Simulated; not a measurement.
# Energy of LaNi2P2 along an even scaling of the cell

System: LaNi2P2 (5 atoms in the cell).
Method: Kohn-Sham DFT of a periodic cell, PBE, built-in PAW, spin-polarised.

The 5 runs differ only in the geometry, by an even scaling of the cell at fixed fractional positions. The structure derives from an entry of the Crystallography Open Database.

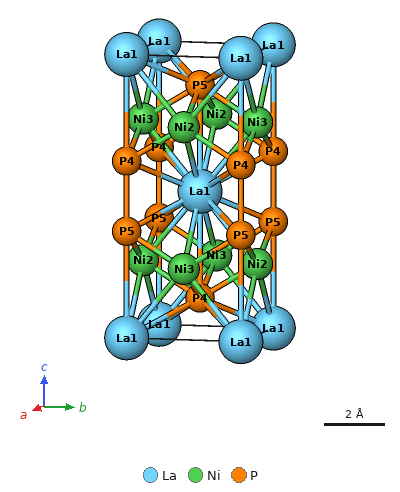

Figure 1. The structure of run 3 (ball-and-stick view of the cell 2 times as large as that of the calculation, set on its symmetry axes, seen slightly off an axis; atoms are numbered from 1 in the order of the input).

## Input of run 3
```yaml
crystal:
  lattice:
    - [-2.0035, 2.0035, 4.816]
    - [2.0035, -2.0035, 4.816]
    - [2.0035, 2.0035, -4.816]
  atoms:
    - { symbol: La, position: [0.0, 0.0, 0.0] }
    - { symbol: Ni, position: [0.25, 0.75, 0.5], spin: 1.0 }
    - { symbol: Ni, position: [0.75, 0.25, 0.5], spin: 1.0 }
    - { symbol: P, position: [0.624, 0.624, 0.0] }
    - { symbol: P, position: [0.376, 0.376, 0.0] }
hamiltonian:
  xc: pbe
  pseudopotentials: { kind: paw }
magnetization:
  spin_polarized: true
kpoints:
  mp_grid: { grid: [9, 9, 9] }
scf:
  occupations: { method: fermi_dirac, width: 0.05 }
output:
  forces: true
  stress: true
  eigenvalues: true
```

Command:
```bash
dft run input.yaml --threads 2 --pin off --max-ram 5120MiB --backend cpu --events-out ev --progress --plain --runs-dir out
```

Run 4 differs from it as follows:
```diff
-    - [-2.0035, 2.0035, 4.816]
-    - [2.0035, -2.0035, 4.816]
-    - [2.0035, 2.0035, -4.816]
+    - [-2.0298648656, 2.0298648656, 4.8793756888]
+    - [2.0298648656, -2.0298648656, 4.8793756888]
+    - [2.0298648656, 2.0298648656, -4.8793756888]
```

## Results, with one run withheld

```tsv
run	volume per atom (Å³)	free energy per atom, from the lowest run given (meV)	pressure (GPa)
1	14.537	22.95	9.05
2	14.847	9.00	5.47
3	15.465	0.00	−0.57
4	16.084	?	?
5	16.393	24.11	−7.36
```

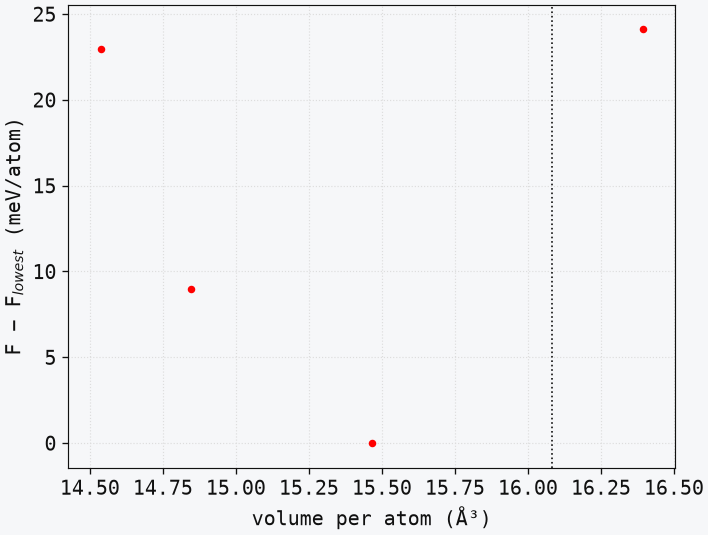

Figure 2. Free energy per atom of the runs given; the dotted line marks run 4.

What should run 4 give?

A quadratic polynomial in V^(−2/3) (the Birch–Murnaghan form), fitted to the 4 runs given, misses them by at most 0.08 meV per atom. With x = V^(−2/3) − 0.16237 Å⁻², it reads F = 0.28169 + 976.8 x + 5.6636e+05 x² (meV per atom). At run 4 it gives 11.67 meV per atom, and the run itself gives 11.80. The slope of the fit gives a pressure −dF/dV of −5.39 GPa there, and the run prints −5.36 GPa. The fit has its minimum at 15.407 Å³ per atom, where V d²F/dV² gives 137 GPa. Cell shape and fractional positions are held, so this is the stiffness under even scaling; the relaxed bulk modulus wasn't computed.

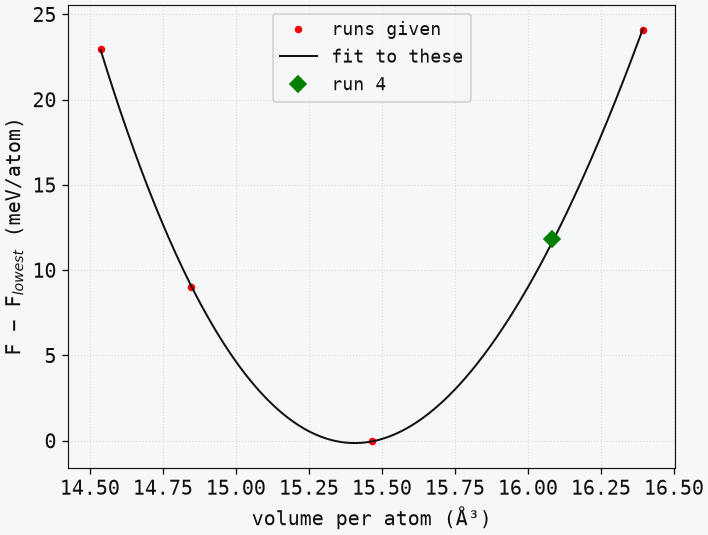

Figure 3. The fit and the withheld run.

## Output, shortened to warnings, some set-up lines, iterations and results (run 4)
```
WARN: the starting moments were not kept: the SCF closed with an absolute magnetisation of 2.0e-6 μB, where they sum to 2 μB in size (2 sites). That is at most 0.1 of that sum. Measured as dr2_m measures the in/out step, that magnetisation stands 6.2e-13 eV from none, at or under the dr2_threshold of 1.0e-7 eV: it is no larger than a step whose dr2_m would equal this threshold. The system may …
Basis set: ecut = 420 eV, 1597 PW (Γ), exchange–correlation on 80×80×80 points (8 copies of the dense FFT grid, shifted against one another)
Symmetry: 16 space group operations
k-points: 75 of 729
Initial density: superposition of atomic densities (chi_scale 0.1, normalization cell, long waves kept (reshape's long-wave potential 0.00 eV rms))
[...]
SCF iter   1: F=—  HF=-19448.108578 eV  |F-HF|=—  |Δ(HF+E_count)|=         —  Δρ=8.95e-2 (↑8.95e-2 ↓7.99e-2)  dr2=2.40e1  dr2_m=1.17e-1  M=1.535 μB ∫|m|=1.895 μB  β_m=0.30  …
SCF iter   2: F=—  HF=-19441.901063 eV  |F-HF|=—  |Δ(HF+E_count)|=    6.21e0  Δρ=7.47e-2 (↑2.46e-2 ↓7.47e-2)  dr2=1.66e0  dr2_m=1.54e0  M=0.504 μB ∫|m|=0.740 μB  β_m=0.27  …
SCF iter   3: F=—  HF=-19443.144761 eV  |F-HF|=—  |Δ(HF+E_count)|=    1.24e0  Δρ=5.10e-2 (↑3.22e-2 ↓5.10e-2)  dr2=5.21e-1  dr2_m=1.19e0  M=0.420 μB ∫|m|=0.648 μB  β_m=0.24  …
SCF iter   4: F=—  HF=-19444.202824 eV  |F-HF|=—  |Δ(HF+E_count)|=    1.06e0  Δρ=5.02e-2 (↑2.02e-2 ↓5.02e-2)  dr2=5.97e-1  dr2_m=8.54e-1  M=0.171 μB ∫|m|=0.350 μB  β_m=0.35  …
SCF iter   5: F=—  HF=-19445.548297 eV  |F-HF|=—  |Δ(HF+E_count)|=    1.35e0  Δρ=1.54e-2 (↑1.39e-2 ↓1.54e-2)  dr2=5.09e-2  dr2_m=1.50e-1  M=0.041 μB ∫|m|=0.137 μB  β_m=0.56  …
[... 5 lines ...]
SCF iter  11: F=—  HF=-19445.831503 eV  |F-HF|=—  |Δ(HF+E_count)|=   1.30e-6  Δρ=1.93e-4 (↑1.10e-4 ↓1.93e-4)  dr2=5.40e-6  dr2_m=1.64e-5  M=0.000 μB ∫|m|=0.001 μB  β_m=0.99  …
SCF iter  12: F=—  HF=-19445.831502 eV  |F-HF|=—  |Δ(HF+E_count)|=   5.19e-7  Δρ=2.58e-5 (↑2.58e-5 ↓2.47e-5)  dr2=1.58e-6  dr2_m=7.11e-10  M=0.000 μB ∫|m|=0.000 μB  β_m=0.97  …
SCF iter  13: F=—  HF=-19445.831502 eV  |F-HF|=—  |Δ(HF+E_count)|=   9.91e-8  Δρ=4.26e-6 (↑4.26e-6 ↓4.26e-6)  dr2=4.39e-8  dr2_m=3.84e-11  M=0.000 μB ∫|m|=0.000 μB  β_m=0.99  …
SCF iter  14: F=-19445.831502 eV  HF=-19445.831502 eV  |F-HF|=2.55e-11  |Δ(HF+E_count)|=   1.00e-9  Δρ=3.78e-7 (↑3.78e-7 ↓3.36e-7)  dr2=4.42e-10  dr2_m=2.00e-12  M=0.000 μB …
SCF 1 converged in 14 iterations: F = -19445.831502 eV  dr2 = 4.42e-10
WARN: the starting moments were not kept: the SCF closed with an absolute magnetisation of 2.0e-6 μB, where they sum to 2 μB in size (2 sites). That is at most 0.1 of that sum. Measured as dr2_m measures the in/out step, that magnetisation stands 6.2e-13 eV from none, at or under the dr2_threshold …
SCF converged after 14 iterations
Magnetization: 0.0000 μB (28.5000 up, 28.5000 down)
Absolute magnetization: 0.0000 μB (∫|ρ↑−ρ↓|, with the PAW one-centre terms)
Spin contamination: 0.0000 ħ² per cell (⟨S²⟩ above its minimum at these occupations)
Per-site moments (μB) at R_I (Å): [(1.6416390598926514e-7, 1.2850556076792548), (-2.7086880888886675e-7, 0.978962022296368), (-2.7086880889661466e-7, 0.978962022296368), (2.71808065551685e-8, 0.978962022296368), (2.7180806558995047e-8, 0.978962022296368)]
Free energy (F): -19445.831502 eV
Harris-Foulkes:  -19445.831502 eV  (|F-HF|=2.55e-11)
Internal energy: -19445.816508 eV  (E = F + TS)
E sigma→0 (E₀):  -19445.824005 eV
Entropy (-TS):   -0.014994 eV (-2.999 meV/atom)
Fermi energy:    14.149211 eV
--- Per-component energies (eV) ---
  E_band       = -650.272698
  E_kinetic    = 904.398581
  E_local      = -10043.017061  (includes V_loc(G=0)·N_el)
  E_nonlocal   = 1441.708163
  E_hartree    = 4341.858544
  E_xc         = -434.103464
[...]
```

Warnings of the run: some starting moments were not kept.

Timing: 5 timed runs behind this (PBE single point; inputs of 5 atoms) took 23 to 28 s of wall time each (median 24 s), on 2 threads of Arm Neoverse V2. The hosts were shared, and the program was a development build.
